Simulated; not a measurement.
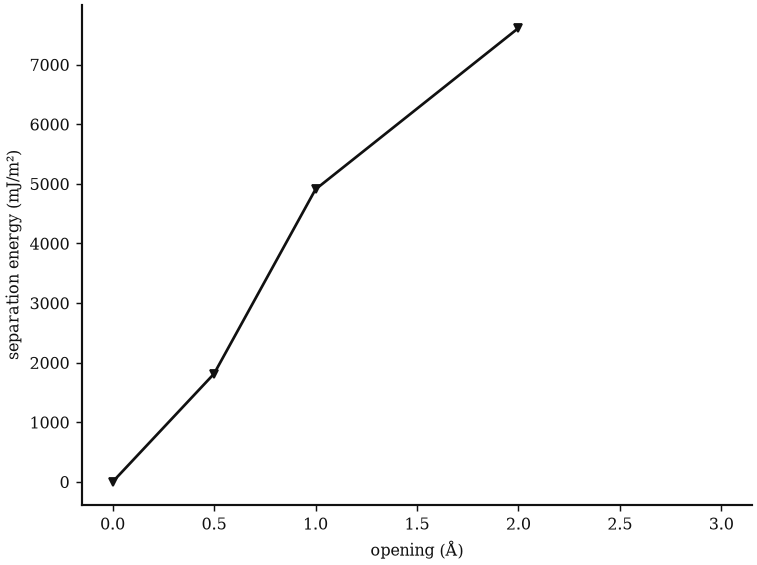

Plotted: separation energy against opening for Ga₂O₃, space group R-3c (No. 167).

The given structure:
```yaml
crystal:
  lattice:
    - [-2.52872, -4.37988, 0.00000]
    - [2.52872, -4.37988, 0.00000]
    - [0.00000, 2.91992, 9.08207]
  atoms:
    - { symbol: Ga, position: [0.17793, 0.17793, 0.45440] }
    - { symbol: Ga, position: [0.67793, 0.67793, 0.95440] }
    - { symbol: Ga, position: [0.07207, 0.07207, 0.13680] }
    - { symbol: Ga, position: [0.57207, 0.57207, 0.63680] }
    - { symbol: Ga, position: [0.32207, 0.32207, 0.88680] }
    - { symbol: Ga, position: [0.82207, 0.82207, 0.38680] }
    - { symbol: Ga, position: [0.42793, 0.42793, 0.20440] }
    - { symbol: Ga, position: [0.92793, 0.92793, 0.70440] }
    - { symbol: O, position: [0.32183, 0.92817, 0.79560] }
    - { symbol: O, position: [0.82183, 0.42817, 0.29560] }
    - { symbol: O, position: [0.62500, 0.32183, 0.79560] }
    - { symbol: O, position: [0.12500, 0.82183, 0.29560] }
    - { symbol: O, position: [0.92817, 0.62500, 0.79560] }
    - { symbol: O, position: [0.42817, 0.12500, 0.29560] }
    - { symbol: O, position: [0.17817, 0.57183, 0.54560] }
    - { symbol: O, position: [0.67817, 0.07183, 0.04560] }
    - { symbol: O, position: [0.87500, 0.17817, 0.54560] }
    - { symbol: O, position: [0.37500, 0.67817, 0.04560] }
    - { symbol: O, position: [0.57183, 0.87500, 0.54560] }
    - { symbol: O, position: [0.07183, 0.37500, 0.04560] }
```

Computed with an electronic-structure code: rigid opening of a crystal across a plane by lengthening cell vector c along the normal, one cut a cell, unrelaxed, by plane-wave density functional theory with PAW datasets, free energies less that of the undisturbed cell; scalar-relativistic. Level: PBE, no spin polarisation.

- wave cutoff: 420 eV
- k mesh: 6×6×3
- occupations: Gaussian
- smearing width: 0.05 eV
- k shift: (0, 0, 0) (mesh steps)
- start: relaxed
- height of the cut: 0 (fraction of cell vector c)

The point at opening 3.0 Å is left out of the plot. What does the calculation give there?

```csv
opening (Å),separation energy (mJ/m²)
3.0,8092.7
```

Keep in mind: gap closes along the scan on a mesh chosen for the insulator; no spin polarisation, a magnetic state may lie lower; odd k mesh can miss points on the zone edge.

Run times: 5 of the runs behind this (PBE single point; inputs of 20 atoms) needed 14 to 83 s of wall time each (median 53 s), on 2 threads of Intel Xeon Platinum 8375C (Ice Lake). Launch command: `dft run input.yaml --threads 2 --pin off --max-ram 5120MiB --backend cpu --events-out ev --progress --plain --runs-dir out`. The hosts were shared with other jobs. The program was a development build.
